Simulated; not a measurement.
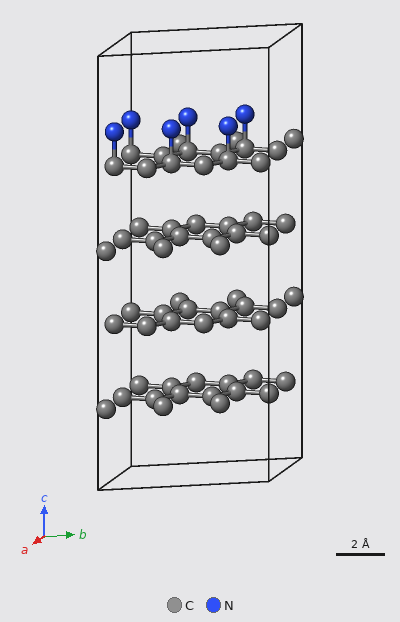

Fig. 1: The input geometry (ball-and-stick view of the 2 × 3 repeat of the cell, with the vacuum cut short, seen slightly off an axis). An atom can appear more than once, as a periodic image. Near neighbours in the periodic cell (some may lie outside the picture): C has 3 C at 1.42 Å; C has 3 C at 1.42 Å and 1 N at 1.48 Å; N has 1 C at 1.48 Å.

**Run report: C$_{8}$N, geometry relaxation (part 1 of 3)**

The run: geometry relaxation of C$_{8}$N (slab, 9 atoms in the cell). Method and program: DFT PBE+D3(BJ), scalar-relativistic, plane waves, PAW, no spin polarisation.

The structure derives from a Materials Project entry. The input holds or restrains some coordinates. It belongs to a series of runs on one base structure; here: N put at a top C site.

### Input
```yaml
crystal:
  lattice:
    - [2.4655379958, 0.0, 0.0]
    - [-1.2327689979, 2.1341461202, 0.0]
    - [0.0, 0.0, 29.1985170553]
  atoms:
    - { symbol: C, position: [0.0833101793, 0.1666203587, 0.2911106747] }
    - { symbol: C, position: [0.4166898206, 0.8333796413, 0.2911106747] }
    - { symbol: C, position: [0.5833101794, 0.1666203587, 0.4075389574] }
    - { symbol: C, position: [0.9166898206, 0.8333796413, 0.4075389574] }
    - { symbol: C, position: [0.0833101793, 0.1666203587, 0.5239644132] }
    - { symbol: C, position: [0.4166898206, 0.8333796413, 0.5239644132] }
    - { symbol: C, position: [0.5833101794, 0.1666203587, 0.640392696] }
    - { symbol: C, position: [0.9166898206, 0.8333796413, 0.640392696] }
    - { symbol: "N", position: [0.5833101794, 0.1666203587, 0.6910802017] }
basis:
  ecutwfc: 420
kpoints:
  mp_grid: { grid: [12, 12, 1] }
hamiltonian:
  xc: pbe
  dispersion: d3bj
scf:
  occupations: { method: gaussian, width: 0.1 }
output:
  forces: true
  eigenvalues: true
  write_density: true
  write_potential: true
  elf: true
  volumetric_format: npy
relax:
  adjacent_minimum: "off"
  f_tol: 0.03
  max_steps: 70
  constraints: [{ sites: [0, 1, 2, 3] }]
efield:
  axis: 3
  dipole_correction: true
  ramp_width: 0.04
```

Run on 2 threads of Intel Xeon @ 2.50GHz (Skylake/Cascade Lake), 189 GiB of memory available, shared host.

Command:
```bash
dft run input.yaml --threads 2 --pin off --max-ram 5120MiB --backend cpu --events-out ev --progress --plain --runs-dir out
```

### What the program printed
```
Engine: dft, x86_64-unknown-linux-gnu
Pseudopotentials: kind: paw
Pseudopotential: C, paw, valence charge 4, recommended cutoff 420 eV (normal), C.paw
Pseudopotential: N, paw, valence charge 5, recommended cutoff 420 eV (normal), N.paw
Functional definition: PBE
  parameter kappa = 0.804
  parameter beta = 0.06672455060314922
  exchange = pbe_x(kappa = kappa, mu = beta*pi^2/3)
  correlation = pbe_c(beta = beta)
Crystal: 9 atoms, lattice volume = 153.637 Å³
Basis set: ecut = 420 eV, 2887 PW (Γ), exchange–correlation on 36×36×400 points (8 copies of the dense FFT grid, shifted against one another)
Bands: 28, of which v1, the nominal top of the filled ones, is band 19 counted from 1 (18 counted from 0)
Symmetry: 2 space group operations
Space group: Cm (ITA 8), of the structure as read, at distance tolerance 5.4e-5 Å
k-points: 43 of 144 (time reversal used)
Non-local potential: C, projectors of the file, l = 0: 2, l = 1: 2, l = 2: 1
Non-local potential: N, projectors of the file, l = 0: 2, l = 1: 2, l = 2: 1
PAW form: soft (Blöchl's): semilocal exchange-correlation on the pseudo side does not see the compensation charge
PAW one-centre angular grid: C, 110 points (default); XC on 64 Gauss nodes
PAW one-centre angular grid: N, 110 points (default); XC on 64 Gauss nodes
Initial density: superposition of atomic densities (neutral atoms: chi_scale 0, normalization atom), corrected by the library's trained network
Initial wavefunctions: pseudopotential atomic-orbital guess
Functional: x = pbe(κ = 0.804, μ = 0.2195149727645171), c = pbe(β = 0.06672455060314922)
SCF iter   1: F=—  HF=-2387.317115 eV  |F-HF|=—  |Δ(HF+E_count)|=         —  Δρ=9.72e-3  dr2=1.80e0  ethr=1.77e-3  p=-0.116 e·Å  D=-1.37e-1 V/Å  ΔV_dip=3.99 eV  dr2_dipole=1.06e0  V_vac-E_F(+/−)=7.34/3.35 eV  ⟨swp⟩=9.0  Hψ=7524  notcnv=0  defer=30
efield: sawtooth ramp at fractional position 0.9711 (placed from the atoms, in the widest stretch of the axis that holds none; the zero of the levels goes with the place), width 0.0400; the density the first Hamiltonian is built on has a dipole p = -0.116 e·Å; the dipole correction subtracts the counter field D = -1.37e-1 V/Å, which shifts the + side's vacuum level by +3.99 eV against the − side's; the planar-averaged density in the ramp window peaks in size at 2.5e-5 e/Å³
preconditioner: auto → LDOS  [metal: Δε(μ)=0.019 eV  Ē_g=15.028 eV  σ=0.100 eV  W_gap=0.11  n_scr=20 (ndim 8)  ℏωp=18.2 eV  f_vac=0.491  D(μ)=1.55/eV (n_scr^D=12)  β→1.0]
SCF iter   2: F=—  HF=-2387.252654 eV  |F-HF|=—  |Δ(HF+E_count)|=   6.45e-2  Δρ=4.60e-3  dr2=2.69e-1  ethr=1.77e-3  p=-0.074 e·Å  D=-8.72e-2 V/Å  ΔV_dip=2.55 eV  dr2_dipole=1.19e-1  V_vac-E_F(+/−)=6.14/3.59 eV  ⟨swp⟩=2.4  Hψ=1860  notcnv=0  defer=139
SCF iter   3: F=—  HF=-2388.608055 eV  |F-HF|=—  |Δ(HF+E_count)|=    1.36e0  Δρ=4.85e-2  dr2=9.97e1  ethr=7.27e-4  p=0.066 e·Å  D=7.78e-2 V/Å  ΔV_dip=-2.27 eV  dr2_dipole=6.85e1  V_vac-E_F(+/−)=5.22/7.49 eV  ⟨swp⟩=4.6  Hψ=3037  notcnv=0  defer=168  recentre
SCF iter   4: F=—  HF=-2387.239822 eV  |F-HF|=—  |Δ(HF+E_count)|=    1.37e0  Δρ=2.23e-3  dr2=2.22e-1  ethr=7.27e-4  p=-0.076 e·Å  D=-8.95e-2 V/Å  ΔV_dip=2.61 eV  dr2_dipole=1.43e-1  V_vac-E_F(+/−)=6.39/3.78 eV  ⟨swp⟩=3.2  Hψ=2304  notcnv=0  defer=130
SCF iter   5: F=—  HF=-2387.229429 eV  |F-HF|=—  |Δ(HF+E_count)|=   1.04e-2  Δρ=1.07e-3  dr2=4.74e-2  ethr=5.99e-4  p=-0.065 e·Å  D=-7.66e-2 V/Å  ΔV_dip=2.24 eV  dr2_dipole=3.29e-2  V_vac-E_F(+/−)=6.27/4.04 eV  ⟨swp⟩=1.6  Hψ=1610  notcnv=0  defer=145
SCF iter   6: F=—  HF=-2387.227373 eV  |F-HF|=—  |Δ(HF+E_count)|=   2.06e-3  Δρ=6.90e-4  dr2=1.84e-2  ethr=1.28e-4  p=-0.060 e·Å  D=-7.10e-2 V/Å  ΔV_dip=2.07 eV  dr2_dipole=1.20e-2  V_vac-E_F(+/−)=6.25/4.17 eV  ⟨swp⟩=1.0  Hψ=1398  notcnv=0  defer=150
SCF iter   7: F=—  HF=-2387.226692 eV  |F-HF|=—  |Δ(HF+E_count)|=   6.82e-4  Δρ=2.22e-4  dr2=7.04e-4  ethr=4.98e-5  p=-0.058 e·Å  D=-6.83e-2 V/Å  ΔV_dip=1.99 eV  dr2_dipole=3.96e-4  V_vac-E_F(+/−)=6.23/4.23 eV  ⟨swp⟩=1.1  Hψ=1036  notcnv=0  defer=151
SCF iter   8: F=—  HF=-2387.226654 eV  |F-HF|=—  |Δ(HF+E_count)|=   3.78e-5  Δρ=1.27e-4  dr2=6.27e-5  ethr=1.90e-6  p=-0.057 e·Å  D=-6.77e-2 V/Å  ΔV_dip=1.98 eV  dr2_dipole=1.66e-5  V_vac-E_F(+/−)=6.23/4.25 eV  ⟨swp⟩=1.8  Hψ=1346  notcnv=0  defer=151
SCF iter   9: F=—  HF=-2387.226649 eV  |F-HF|=—  |Δ(HF+E_count)|=   4.78e-6  Δρ=5.16e-5  dr2=3.82e-5  ethr=6.08e-8  p=-0.058 e·Å  D=-6.80e-2 V/Å  ΔV_dip=1.98 eV  dr2_dipole=2.43e-5  V_vac-E_F(+/−)=6.23/4.25 eV  ⟨swp⟩=24.5  Hψ=13962  notcnv=0
SCF iter  10: F=-2387.226646 eV  HF=-2387.226647 eV  |F-HF|=8.87e-7  |Δ(HF+E_count)|=   2.08e-6  Δρ=1.57e-5  dr2=1.03e-6  ethr=6.08e-8  p=-0.058 e·Å  D=-6.78e-2 V/Å  ΔV_dip=1.98 eV  dr2_dipole=3.47e-7  V_vac-E_F(+/−)=6.23/4.25 eV  ⟨swp⟩=14.7  Hψ=10147  notcnv=0
SCF 1 converged in 10 iterations: F = -2387.226646 eV  dr2 = 1.03e-6
  greatest PAW one-centre occupation: 0.868 electrons in one spin orbital (limit 2), on the N atom at site 8 (counted from 0), in its partial waves of l = 0
relax step   1: F+E_penalty+E_count = -2387.22664601 eV  Δ(F+E_penalty+E_count) = +0.000e0 eV  max|allowed force component| = 2.819e0 eV/Å  Δτ_max = 0.0000 Å  (10 SCF iters, dr2 threshold 2.25e-5 eV, accepted)
Initial density: handed on by an earlier stage of this run
Initial wavefunctions: those handed on with the density
SCF iter   1: F=—  HF=-2387.714803 eV  |F-HF|=—  |Δ(HF+E_count)|=         —  Δρ=3.02e-2  dr2=1.20e0  ethr=3.10e-3  p=-0.058 e·Å  D=-6.78e-2 V/Å  ΔV_dip=1.98 eV  dr2_dipole=1.33e-2  V_vac-E_F(+/−)=6.34/4.36 eV  ⟨swp⟩=5.4  Hψ=4821  notcnv=0  defer=52
efield: sawtooth ramp at fractional position 0.9711 (handed on by an earlier solve), width 0.0400; the density the first Hamiltonian is built on has a dipole p = -0.058 e·Å; the dipole correction subtracts the counter field D = -6.78e-2 V/Å, which shifts the + side's vacuum level by +1.98 eV against the − side's; the planar-averaged density in the ramp window peaks in size at 9.0e-7 e/Å³
preconditioner: auto → LDOS  [metal: Δε(μ)=0.002 eV  Ē_g=14.977 eV  σ=0.100 eV  W_gap=0.01  n_scr=20 (ndim 8)  ℏωp=18.2 eV  f_vac=0.497  D(μ)=1.37/eV (n_scr^D=10)  β→1.0]
SCF iter   2: F=—  HF=-2387.735757 eV  |F-HF|=—  |Δ(HF+E_count)|=   2.10e-2  Δρ=1.63e-2  dr2=1.25e0  ethr=3.10e-3  p=-0.062 e·Å  D=-7.32e-2 V/Å  ΔV_dip=2.14 eV  dr2_dipole=1.08e-2  V_vac-E_F(+/−)=6.30/4.16 eV  ⟨swp⟩=3.3  Hψ=2700  notcnv=0  defer=183
SCF iter   3: F=—  HF=-2387.408770 eV  |F-HF|=—  |Δ(HF+E_count)|=   3.27e-1  Δρ=2.84e-3  dr2=2.61e-2  ethr=3.10e-3  p=-0.060 e·Å  D=-7.11e-2 V/Å  ΔV_dip=2.08 eV  dr2_dipole=1.85e-4  V_vac-E_F(+/−)=6.32/4.24 eV  ⟨swp⟩=3.0  Hψ=1967  notcnv=0  defer=182
SCF iter   4: F=—  HF=-2387.402621 eV  |F-HF|=—  |Δ(HF+E_count)|=   6.15e-3  Δρ=1.07e-3  dr2=3.77e-3  ethr=7.05e-5  p=-0.061 e·Å  D=-7.16e-2 V/Å  ΔV_dip=2.09 eV  dr2_dipole=4.65e-4  V_vac-E_F(+/−)=6.33/4.24 eV  ⟨swp⟩=2.2  Hψ=2151  notcnv=0  defer=172
SCF iter   5: F=—  HF=-2387.402130 eV  |F-HF|=—  |Δ(HF+E_count)|=   4.91e-4  Δρ=3.29e-4  dr2=1.73e-4  ethr=1.02e-5  p=-0.061 e·Å  D=-7.14e-2 V/Å  ΔV_dip=2.08 eV  dr2_dipole=3.65e-6  V_vac-E_F(+/−)=6.33/4.25 eV  ⟨swp⟩=2.0  Hψ=1521  notcnv=0  defer=172
SCF iter   6: F=—  HF=-2387.402162 eV  |F-HF|=—  |Δ(HF+E_count)|=   3.24e-5  Δρ=1.31e-4  dr2=3.70e-5  ethr=2.70e-7  p=-0.061 e·Å  D=-7.21e-2 V/Å  ΔV_dip=2.11 eV  dr2_dipole=9.82e-7  V_vac-E_F(+/−)=6.33/4.23 eV  ⟨swp⟩=22.8  Hψ=14057  notcnv=0
SCF iter   7: F=-2387.402169 eV  HF=-2387.402170 eV  |F-HF|=6.30e-7  |Δ(HF+E_count)|=   7.57e-6  Δρ=5.94e-5  dr2=6.74e-6  ethr=1.00e-7  p=-0.061 e·Å  D=-7.19e-2 V/Å  ΔV_dip=2.10 eV  dr2_dipole=1.07e-11  V_vac-E_F(+/−)=6.34/4.24 eV  ⟨swp⟩=17.7  Hψ=11487  notcnv=0
SCF 2 converged in 7 iterations: F = -2387.402169 eV  dr2 = 6.74e-6
[... from here on the iterations of each SCF are left out, up to the last one ...]
  Residual-converged pass: ⟨swp⟩=1.0  Hψ=1378  notcnv=0  max |occ|·‖R‖ = 7.0e-9 eV (tolerance 1.0e-8 eV)  dr2=6.74e-6  dr2_onsite=1.08e-7  max |Δocc| = 9.9e-11
relax step   2: F+E_penalty+E_count = -2387.40216890 eV  Δ(F+E_penalty+E_count) = -1.755e-1 eV  max|allowed force component| = 2.154e0 eV/Å  Δτ_max = 0.1940 Å  (7 SCF iters, dr2 threshold 1.00e-4 eV, accepted)
efield: sawtooth ramp at fractional position 0.9711 (handed on by an earlier solve), width 0.0400; the density the first Hamiltonian is built on has a dipole p = -0.061 e·Å; the dipole correction subtracts the counter field D = -7.19e-2 V/Å, which shifts the + side's vacuum level by +2.10 eV against the − side's; the planar-averaged density in the ramp window peaks in size at 1.8e-6 e/Å³
preconditioner: auto → LDOS  [metal: Δε(μ)=0.066 eV  Ē_g=14.848 eV  σ=0.100 eV  W_gap=0.36  n_scr=20 (ndim 8)  ℏωp=18.2 eV  f_vac=0.493  D(μ)=1.38/eV (n_scr^D=10)  β→1.0]
SCF 3 converged in 7 iterations: F = -2387.676527 eV  dr2 = 1.29e-5
  Residual-converged pass: ⟨swp⟩=1.0  Hψ=1377  notcnv=0  max |occ|·‖R‖ = 7.0e-9 eV (tolerance 1.0e-8 eV)  dr2=1.29e-5  dr2_onsite=7.98e-8  max |Δocc| = 9.3e-11
relax step   3: F+E_penalty+E_count = -2387.67652710 eV  Δ(F+E_penalty+E_count) = -2.744e-1 eV  max|allowed force component| = 1.165e0 eV/Å  Δτ_max = 0.1876 Å  (7 SCF iters, dr2 threshold 1.00e-4 eV, accepted)
efield: sawtooth ramp at fractional position 0.9711 (handed on by an earlier solve), width 0.0400; the density the first Hamiltonian is built on has a dipole p = -0.070 e·Å; the dipole correction subtracts the counter field D = -8.24e-2 V/Å, which shifts the + side's vacuum level by +2.41 eV against the − side's; the planar-averaged density in the ramp window peaks in size at 1.9e-6 e/Å³
preconditioner: auto → LDOS  [metal: Δε(μ)=0.047 eV  Ē_g=14.853 eV  σ=0.100 eV  W_gap=0.25  n_scr=20 (ndim 8)  ℏωp=18.2 eV  f_vac=0.491  D(μ)=1.45/eV (n_scr^D=12)  β→1.0]
SCF 4 converged in 5 iterations: F = -2387.715470 eV  dr2 = 1.12e-5
relax step   4: F+E_penalty+E_count = -2387.71547044 eV  Δ(F+E_penalty+E_count) = -3.894e-2 eV  max|allowed force component| = 7.069e-1 eV/Å  Δτ_max = 0.0631 Å  (5 SCF iters, dr2 threshold 1.00e-4 eV, accepted)
efield: sawtooth ramp at fractional position 0.9711 (handed on by an earlier solve), width 0.0400; the density the first Hamiltonian is built on has a dipole p = -0.073 e·Å; the dipole correction subtracts the counter field D = -8.65e-2 V/Å, which shifts the + side's vacuum level by +2.53 eV against the − side's; the planar-averaged density in the ramp window peaks in size at 3.7e-6 e/Å³
preconditioner: auto → LDOS  [insulator: Δε(μ)=0.137 eV  Ē_g=14.947 eV  σ=0.100 eV  W_gap=0.52  n_scr=20 (ndim 8)  ℏωp=18.2 eV  f_vac=0.494  D(μ)=1.35/eV (n_scr^D=10)  ε∞_Penn≈2.5  β→1.0]
SCF 5 converged in 5 iterations: F = -2387.727988 eV  dr2 = 6.38e-6
relax step   5: F+E_penalty+E_count = -2387.72798772 eV  Δ(F+E_penalty+E_count) = -1.252e-2 eV  max|allowed force component| = 4.163e-1 eV/Å  Δτ_max = 0.0672 Å  (5 SCF iters, dr2 threshold 1.00e-4 eV, accepted)
efield: sawtooth ramp at fractional position 0.9711 (handed on by an earlier solve), width 0.0400; the density the first Hamiltonian is built on has a dipole p = -0.075 e·Å; the dipole correction subtracts the counter field D = -8.83e-2 V/Å, which shifts the + side's vacuum level by +2.58 eV against the − side's; the planar-averaged density in the ramp window peaks in size at 3.0e-6 e/Å³
preconditioner: auto → LDOS  [insulator: Δε(μ)=0.134 eV  Ē_g=14.913 eV  σ=0.100 eV  W_gap=0.53  n_scr=20 (ndim 8)  ℏωp=18.2 eV  f_vac=0.493  D(μ)=1.35/eV (n_scr^D=10)  ε∞_Penn≈2.5  β→1.0]
SCF 6 converged in 5 iterations: F = -2387.732459 eV  dr2 = 1.90e-6
  Residual-converged pass: ⟨swp⟩=1.0  Hψ=1376  notcnv=0  max |occ|·‖R‖ = 7.0e-9 eV (tolerance 1.0e-8 eV)  dr2=1.90e-6  dr2_onsite=4.44e-8  max |Δocc| = 4.5e-11
```

The PBE+D3(BJ) relaxation behind this (9 atoms in its input) took 5.1 min on 2 threads of Intel Xeon at 2.5 GHz (Skylake/Cascade Lake). The machine was shared with other jobs. The program was a development build.
